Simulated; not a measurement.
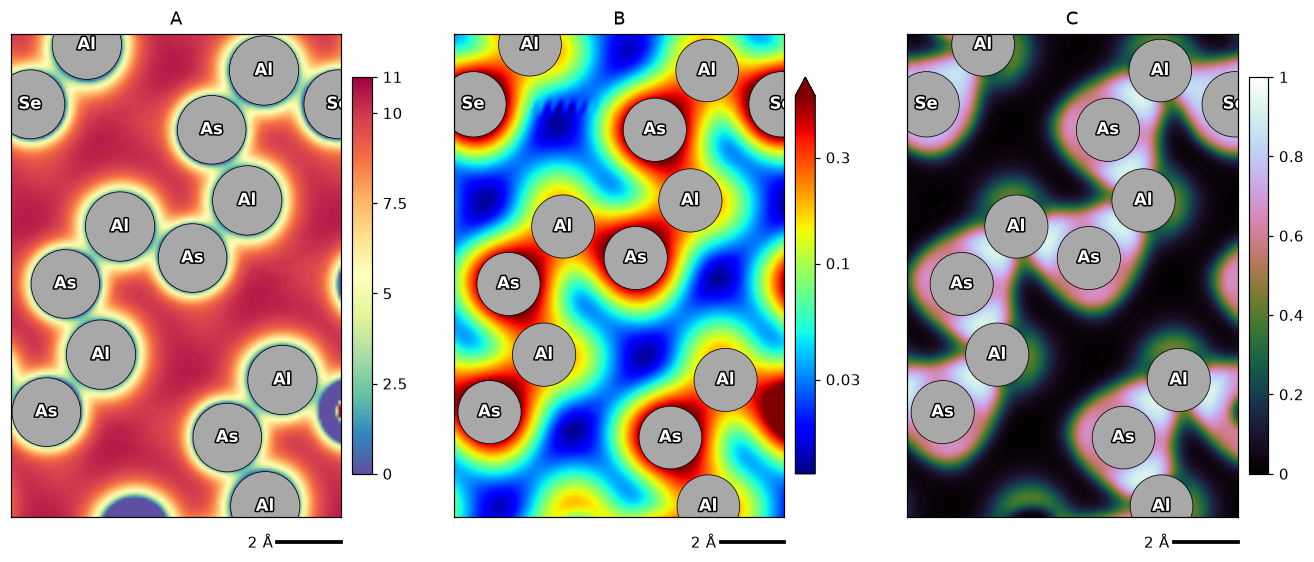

Al₁₈As₁₇Se (cell with a defect): 3 fields on the (11̄0) plane of the calculation cell, with unlabelled colour scales. Grey discs cover the atomic cores.

Spin-polarised.

Method: DFT PBE, scalar-relativistic, plane waves, PAW.

```xyz
36
Lattice="0.0000 -7.0003 -6.6412 -6.0625 3.5002 -6.6412 6.0625 3.5002 -6.6412" Properties=species:S:1:pos:R:3 pbc="T T T"
Al   -2.0142   -1.1653   -6.7154
Al   -4.0417    2.3386   -6.6338
Al    2.0327   -1.1598   -6.6337
Al    0.0007    2.3404  -13.2748
Al    0.0122    2.3382   -6.6338
Al    0.0055   -4.6713   -6.6337
Al   -2.0146   -1.1639  -13.2594
Al    4.0477    2.3363   -6.6344
Al    2.0276   -1.1708  -13.2747
Al    0.0791   -2.3725   -3.3051
Al   -2.0144    1.2574   -3.3050
Al   -2.0143    1.1677   -9.9555
Al    1.9527    1.1266   -9.9467
Al    2.0331    1.1741   -3.3001
Al   -4.0341   -2.3285   -9.9554
Al    0.0037   -2.3285   -9.9558
Al   -0.0015    4.6747   -9.9408
Al    4.0468   -2.3373   -9.9410
Se    4.0465    2.3393  -10.7832
As    2.0117   -1.1628  -17.4297
As   -4.0297    2.3496  -10.7887
As   -0.0013    2.3503  -10.7886
As    0.0192   -4.6629  -10.7887
As   -0.0024    2.3260  -17.4302
As   -2.0158   -1.1628  -10.7784
As   -2.0160   -1.1623  -17.4284
As    2.0327   -1.1746  -10.7890
As    0.0029    4.6715  -14.1134
As    4.0479   -2.3342  -14.1128
As   -2.0146    1.1777   -7.4576
As    2.0301    1.1712   -7.4722
As   -4.0328   -2.3297  -14.0983
As    2.0190    1.1646  -14.0989
As    0.0151   -2.3360   -7.4581
As    0.0036   -2.3298  -14.0981
As   -2.0145    1.1664  -14.0981
```

Question: Which field does each panel show? The fields are: electron localisation function, electrostatic potential energy of an electron and valence pseudo-density.

Answer: Panel A: electrostatic potential energy of an electron (low next to the atoms, rising into the space between them). Panel B: valence pseudo-density. Panel C: electron localisation function. From the grid: Al–As (2.46 Å): ρ at the midpoint is about 0.48 e/Å³; the ELF peaks at about 0.95 between the atoms. Al–Se (2.57 Å): ρ at the midpoint is about 0.4 e/Å³; the ELF peaks at about 0.85 between the atoms.

Time and hardware: the PBE relaxation behind this (36 atoms in its input) took 86 s (wall time) on 4 threads of AMD EPYC 9R45 (Zen 5), with a peak memory of 3.6 GiB. Command: `dft run input.yaml --threads 4 --pin off --max-ram 10240MiB --backend cpu --events-out ev --progress --plain --runs-dir out`. The host was shared with other jobs. The program was a development build.
